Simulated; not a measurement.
C (slab)

```
CELL_PARAMETERS angstrom
2.46570 -0.00001 0.00000
1.23286 2.09264 0.00000
0.00000 0.00000 26.00154
ATOMIC_POSITIONS crystal
C 0.16510 0.16667 0.50000
C 0.49948 0.49791 0.50000
```

Changed on purpose from its base cell (strain along y -0.020, atoms relaxed).

Computed with an electronic-structure code, DFT PBE+D3(BJ), scalar-relativistic, plane waves, PAW.

Core electrons are frozen (PAW), and the valence fields are smoothed inside the atomic spheres.

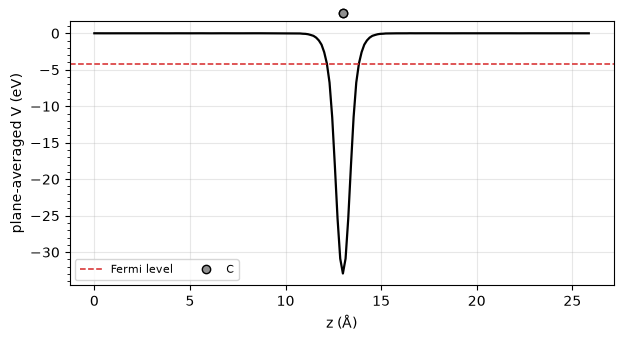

Figure 1. Plane average of the electrostatic potential energy of an electron across the slab. Circles mark the heights of the atoms.

Question: How far above the Fermi level of the calculation is the vacuum level?

Answer: 4.2 eV.

Question: What are the slab's thickness and the vacuum gap?

Answer: The outermost nuclei are 0.0 Å apart, in 1 atomic plane; the rest of the cell's height, 26.0 Å, is vacuum.

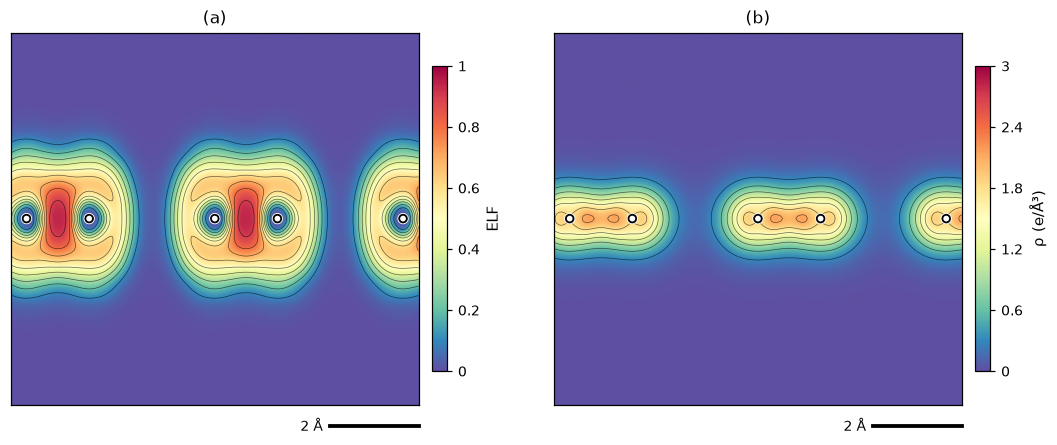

Figure 2. (a) electron localisation function; (b) valence pseudo-density on the (11̄0) plane of the calculation cell, a cut from vacuum to vacuum. Circles mark the nuclei in the plane (C).

Question: Interpret the plot.

Answer: The section cuts through C sites.
C–C (1.41 Å): the density is about 2.1 e/Å³ at the midpoint; the ELF peaks at about 0.95 between the atoms: a covalent bond.
The density dies away to nearly zero in the vacuum.

Run time: the PBE+D3(BJ) relaxation behind this (2 atoms in its input) took 38 s (wall time) on one thread (processor not recorded). The command was `dft run input.yaml --threads 1 --pin off --max-ram 3072MiB --backend cpu --events-out ev --progress --plain --runs-dir out`. The program was a development build.
